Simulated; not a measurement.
# Calculations on CoSi₂

Part 1: Relaxation

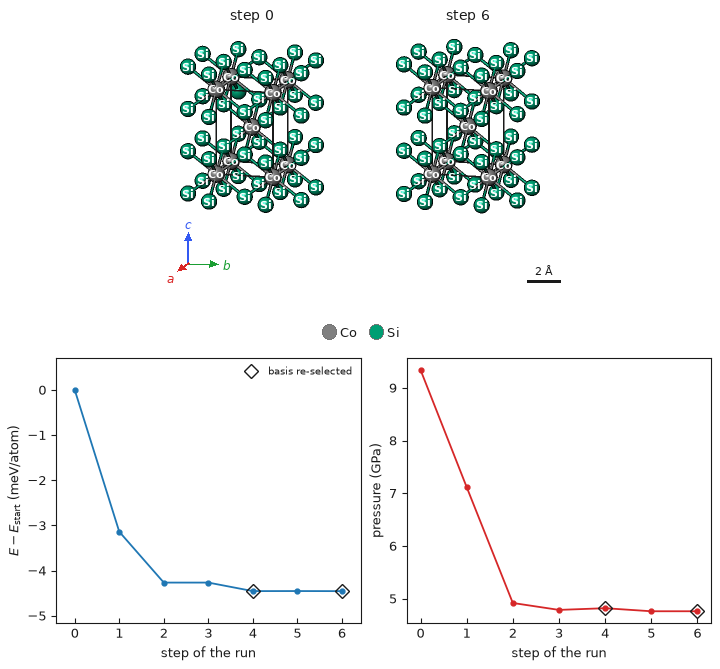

First and last geometry of a relaxation of crystalline CoSi2 (set up in I4/mmm), with the history of the run. The picture is a ball-and-stick view of the cell of the calculation, seen slightly off an axis.

Case: biaxial strain in the a-b plane of -3.0 %; c and atoms relaxed.

All numbers below come from an electronic-structure code, DFT PBEsol, scalar-relativistic, plane waves, PAW.

Input file:
```yaml
crystal:
  lattice:
    - [2.5765663423, 2.5765663423, 0.0]
    - [-2.5765663423, 2.5765663423, 0.0]
    - [0.0, 0.0, 5.408133065]
  atoms:
    - { symbol: Co, position: [0.0, 0.0, 0.0] }
    - { symbol: Co, position: [0.5, 0.5, 0.5] }
    - { symbol: Si, position: [0.0, 0.5, 0.75] }
    - { symbol: Si, position: [0.5, 0.0, 0.75] }
    - { symbol: Si, position: [0.5, 0.0, 0.25] }
    - { symbol: Si, position: [0.0, 0.5, 0.25] }
basis:
  ecutwfc: 420
kpoints:
  mp_grid: { grid: [10, 10, 8] }
hamiltonian:
  xc: pbesol
scf:
  occupations: { method: gaussian, width: 0.1 }
output:
  forces: true
  stress: true
  eigenvalues: true
relax:
  adjacent_minimum: "off"
  f_tol: 0.008
  max_steps: 40
  cell: { stress_tol: 0.015, fix: [a, b, gamma] }
```

Run as
```bash
dft run input.yaml --threads 1 --pin off --max-ram 2560MiB --backend cpu --events-out ev --progress --plain --runs-dir out
```

Question: Read the history and describe the run.

Answer: It converged. No atom moves by more than 0.005 Å relative to the cell. The volume changes by +2.1 %, with a = b unchanged at 3.644 Å, c 5.408 → 5.523 Å (+2.1 %). Near-neighbour distances that change, for instance: Co1–Si3 2.269 → 2.286 Å. The space group stays I4/mmm (No. 139). The energy falls by 4.5 meV per atom in 4 accepted moves (6 points after the start). All forces vanish by symmetry, so only the cell relaxes. Pressure: 9.34 GPa at the start and 4.76 GPa at the end. At 2 points the geometry stayed and the basis and grid were re-selected for the new cell (energy shift of 0.2 meV per atom at most each time).

```tsv
step	E − E(0), meV/atom	pressure, GPa	volume, Å³/atom	note
0	0.00	9.34	11.968	
1	-3.14	7.12	12.087	
2	-4.27	4.92	12.211	
3	-4.27	4.79	12.219	
4	-4.45	4.82	12.219	same geometry, new basis
5	-4.45	4.76	12.222	
6	-4.45	4.76	12.222	same geometry, new basis
```

Part 2: Relaxation

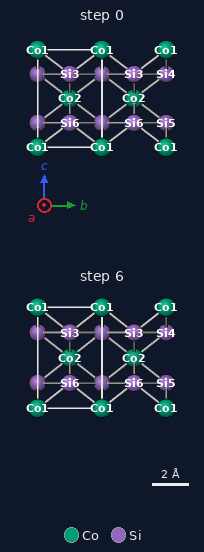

The structure of a crystal of CoSi₂ (set up in I4/mmm) before (top) and after (bottom) a relaxation, at one scale.

A ball-and-stick model of the cell of the calculation, repeated 1 × 2 × 1 with one cell outlined, seen along the a axis.

Case: biaxial strain in the a-b plane of -4.5 %; c and atoms relaxed.

All numbers below come from an electronic-structure code, DFT PBEsol, scalar-relativistic, plane waves, PAW.

The input:
```yaml
crystal:
  lattice:
    - [2.5367225329, 2.5367225329, 0.0]
    - [-2.5367225329, 2.5367225329, 0.0]
    - [0.0, 0.0, 5.4559456363]
  atoms:
    - { symbol: Co, position: [0.0, 0.0, 0.0] }
    - { symbol: Co, position: [0.5, 0.5, 0.5] }
    - { symbol: Si, position: [0.0, 0.5, 0.75] }
    - { symbol: Si, position: [0.5, 0.0, 0.75] }
    - { symbol: Si, position: [0.5, 0.0, 0.25] }
    - { symbol: Si, position: [0.0, 0.5, 0.25] }
basis:
  ecutwfc: 420
kpoints:
  mp_grid: { grid: [10, 10, 8] }
hamiltonian:
  xc: pbesol
scf:
  occupations: { method: gaussian, width: 0.1 }
output:
  forces: true
  stress: true
  eigenvalues: true
relax:
  adjacent_minimum: "off"
  f_tol: 0.008
  max_steps: 40
  cell: { stress_tol: 0.015, fix: [a, b, gamma] }
```

Run as
```bash
dft run input.yaml --threads 1 --pin off --max-ram 2560MiB --backend cpu --events-out ev --progress --plain --runs-dir out
```

What changed between the two?

The atoms keep their places relative to the cell (all moves are under 0.005 Å). The volume changes by +3.5 %, with a = b unchanged at 3.587 Å, c 5.456 → 5.644 Å (+3.5 %). Near-neighbour distances that change, for instance: Co1–Si3 2.253 → 2.282 Å. The space group stays I4/mmm (No. 139). The energy falls by 69.4 meV per cell of the calculation in 4 accepted moves (6 points after the start). All forces vanish by symmetry, so only the cell relaxes. Pressure: 15.03 GPa at the start and 7.21 GPa at the end. The SCF was repeated twice at an unchanged geometry on a basis and grid sized afresh for the cell, which shifted the energy by 2.3 meV per cell of the calculation at most.

Part 3: A change

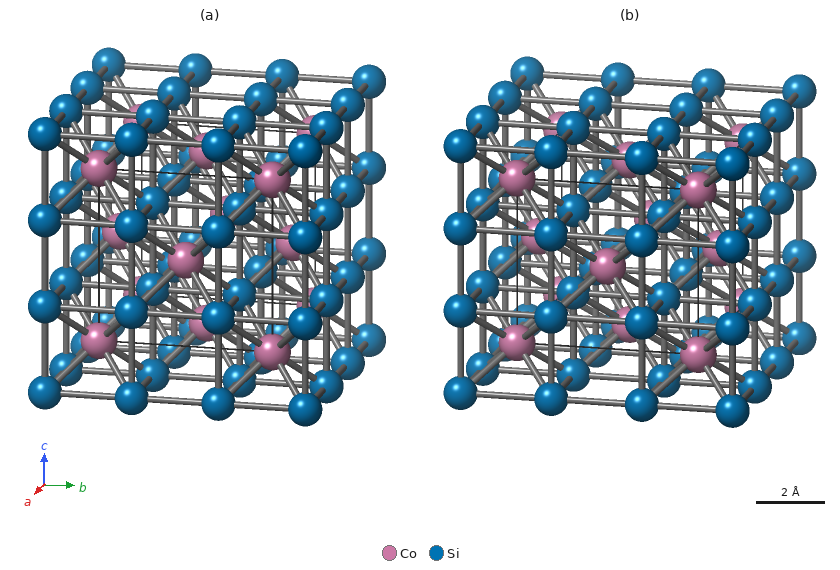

Left: solid CoSi₂ (set up in Fm-3m). Right: the same structure after one change, at the same scale. A ball-and-stick model of the conventional cell (2 times the calculation's cell), seen slightly off an axis. Lengths and directions refer to the drawn axes.

All numbers below come from DFT PBEsol, scalar-relativistic, plane waves, PAW. Settings: plane-wave cutoff 420 eV; k-point mesh 10 × 10 × 8; occupations gaussian; smearing width 0.1 eV; no spin polarisation.

### Which change leads from the left to the right?

Biaxial strain in the a–b plane, +4.5 %, is applied. The c axis and the atoms are relaxed.

### And its effect?

The volume changes by +4.3 %, with a = b 5.313 → 5.552 Å (+4.5 %), c 5.313 → 5.076 Å (−4.5 %). No atom moves by more than 0.005 Å relative to the cell. Some distances before and after: Si–Si 2.656 → 2.538 to 2.776 Å, Co–Si 2.300 → 2.337 Å. The space group (tolerance 0.01 Å) goes from Fm-3m (No. 225) to I4/mmm (No. 139). The energy rises by 37.4 meV per atom. Pressure: 0.0 GPa before, −6.9 GPa after. The principal stresses (compression positive) are 0.0 GPa along c and −10.4 GPa across it.

Wall time of the runs with 6 atoms in the input, where recorded: PBEsol single point, 25 s on one thread of AMD EPYC 7R43 (Zen 3); PBEsol cell relaxation (3 runs), 1.9 to 2.2 min each on one thread of Arm Neoverse V1. Each time covers all that its run computed. The hosts were shared, and the program was a development build.
